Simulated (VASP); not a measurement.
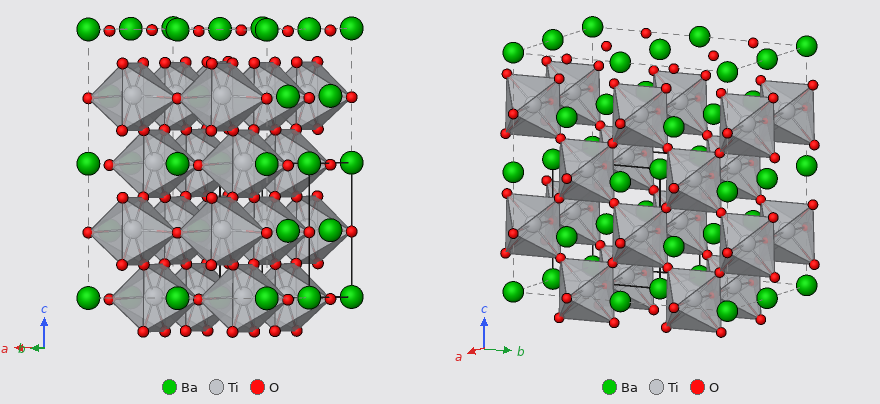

Polyhedra are drawn about Ti (bonds: O–Ti below 2.4 Å); other atoms are plain spheres. Two views of the same piece.

BaTiO3 (space group Amm2, No. 38): an entry of the Crystallography Open Database, as set up for an electronic-structure calculation.

What figure surrounds each Ti atom, and what does it share with the other drawn polyhedra?

Answer. Ti: TiO6 octahedron, sharing corners with six neighbours.

What is the connectivity of the polyhedra: isolated, groups, chains, layers or framework?

Answer. They form a three-dimensional framework of corner-sharing octahedra.

How far apart are the centres of linked polyhedra?

Answer. Centre to centre across a shared corner: 3.99 to 4.02 Å.

The PBEsol single point behind this (5 atoms in its input) took 49 s of wall time on 2 MPI ranks of Intel Xeon Platinum 8488C (Sapphire Rapids). Command: `mpirun -np 2 vasp_std > vasp.out`. The host was shared, so the time is rough.
